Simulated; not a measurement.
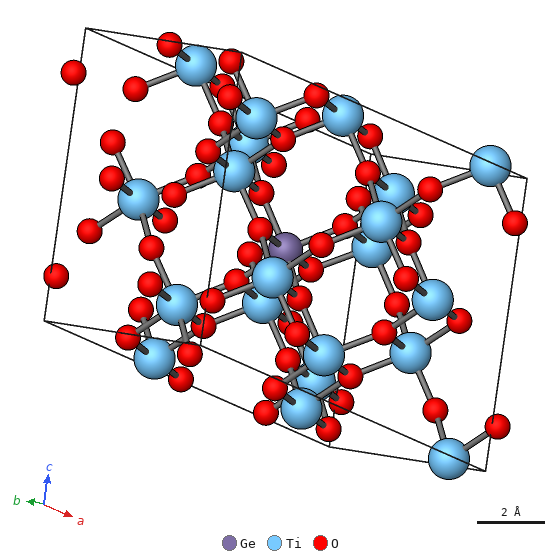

The image is a ball-and-stick drawing of a crystal, viewed from a general direction. The frame is the supercell; atoms at its boundary are shown with their periodic copies. The host is TiO2, in a cell of 54 sites, and the cell is neutral.

Q: Name the defect and give its surroundings.

A: Germanium on a titanium site (a substitutional impurity). It is bonded to six O in a distorted octahedral arrangement at about 1.9 Å. Not all metal-metal contacts are counted.

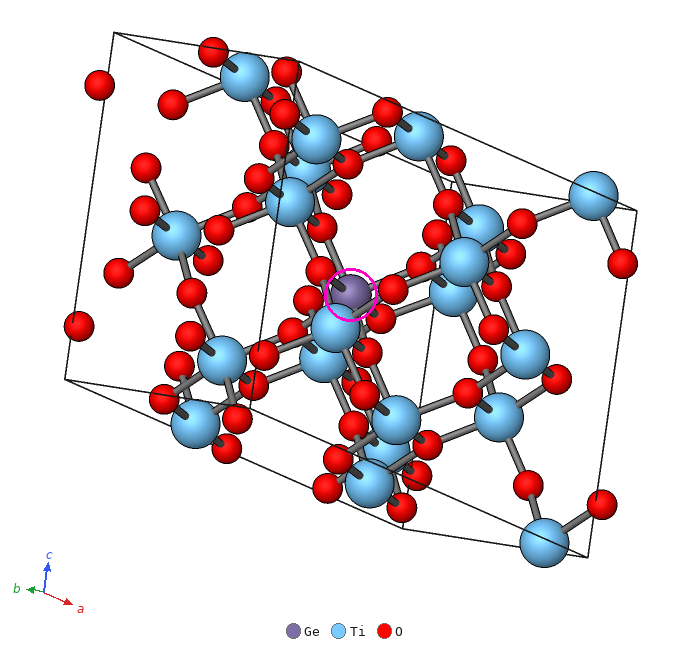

The same cell with a ring at the defect's site.

The atoms were relaxed in the host's cell with DFT PBE, scalar-relativistic, plane waves, PAW.

Timing: the PBE relaxation behind this (54 atoms in its input) took 2.7 min on 8 threads of Arm Neoverse N1, with a peak memory of 2.7 GiB. The machine was shared with other jobs. The program was a development build.
